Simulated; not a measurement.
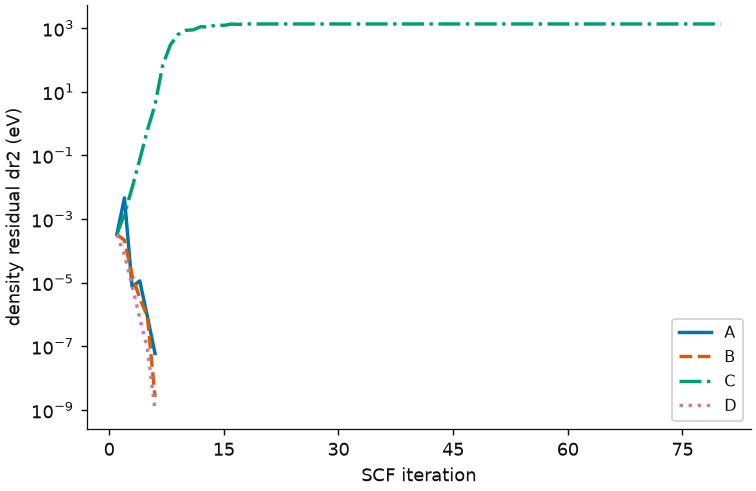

The same cell was run with different SCF settings; each curve is one run.
The run: MnS (Fm-3m, 2 atoms in the cell), by DFT, PBE, PAW, plane waves, scalar-relativistic; cutoff 420 eV, 7×7×7 k-mesh, Fermi–Dirac smearing of 0.05 eV, no spin polarisation.
All start from atomic densities corrected by a trained network.

A: Broyden, beta 0.7, history 3, no preconditioner
B: Broyden, beta 0.5, preconditioner local_kerker
C: linear mixing, beta 1.0, Kerker
D: default SCF settings

Q: Which runs converged, and in how many iterations?

A: Run A converged in 6 iterations. Run B converged in 6 iterations. Run D converged in 6 iterations. Run C stopped unconverged after 80 (divergence).

The converged runs agree in energy within 1 meV per atom.

Cost: 4 timed runs behind this (inputs of 2 atoms; 1 unconverged or failed) lasted 0.56 to 13 s of wall time each, on 2 threads of Arm Neoverse V1. The hosts were shared, and the program was a development build.
